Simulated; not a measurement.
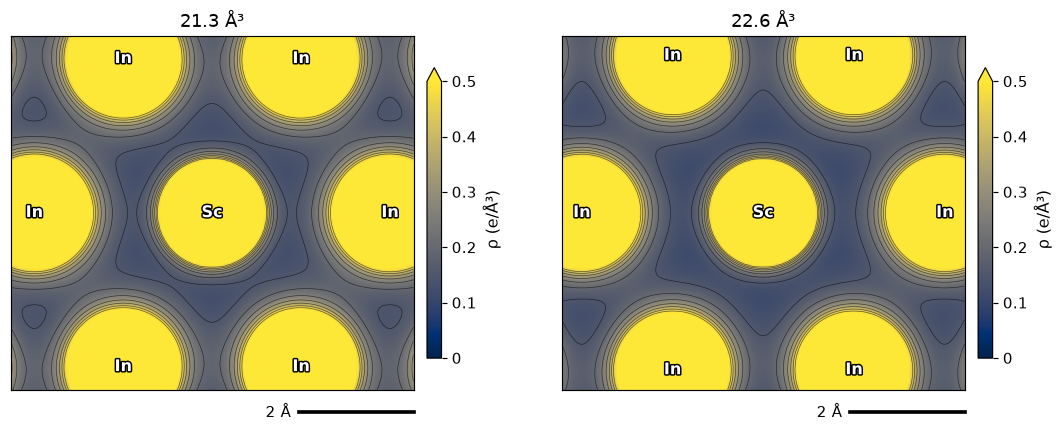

ScIn3. The valence charge density (pseudo) of cells scaled evenly to different volumes (given per atom above each panel), on the (111) plane of each (indices in the axes of the cell below), at one length scale and on one colour scale.

Method: DFT, PBEsol, PAW with the program's default frozen-core files, scalar-relativistic.

The density is the valence pseudo-density of a PAW calculation; it isn't the true density close to the nuclei.

The largest cell:

```yaml
crystal:
  lattice:
    - [4.48954, 0.00000, 0.00000]
    - [0.00000, 4.48954, 0.00000]
    - [0.00000, 0.00000, 4.48954]
  atoms:
    - { symbol: Sc, position: [0.00000, 0.00000, 0.00000] }
    - { symbol: In, position: [0.00000, 0.50000, 0.50000] }
    - { symbol: In, position: [0.50000, 0.00000, 0.50000] }
    - { symbol: In, position: [0.50000, 0.50000, 0.00000] }
```

| volume (Å³/atom) | In–In contact in the plane (Å) | ρ at its midpoint (e/Å³) | pressure (GPa) | 
| --- | --- | --- | --- |
| 21.29 | 3.111 | 0.189 | 2.6 | 
| 21.96 | 3.143 | ? | ? | 
| 22.62 | 3.175 | 0.172 | −1.5 | 

### What values belong in the row with question marks?

Over the known rows ln ρ falls by 1.47 per Å of In–In distance (the line through the two), which gives 0.180 e/Å³ at 3.143 Å; the calculation gives 0.180 e/Å³. For the pressure, a straight line in volume between the neighbouring rows gives 0.5 GPa; the calculation gives 0.4.

Cost: 3 timed runs behind this (inputs of 4 atoms) took 6.5 to 7.8 s of wall time each, on one thread of Intel Xeon Platinum 8488C (Sapphire Rapids). Launch command: `dft run input.yaml --threads 1 --pin off --max-ram 4096MiB --backend cpu --events-out ev --progress --plain --runs-dir out`. The hosts were shared, and the program was a development build.
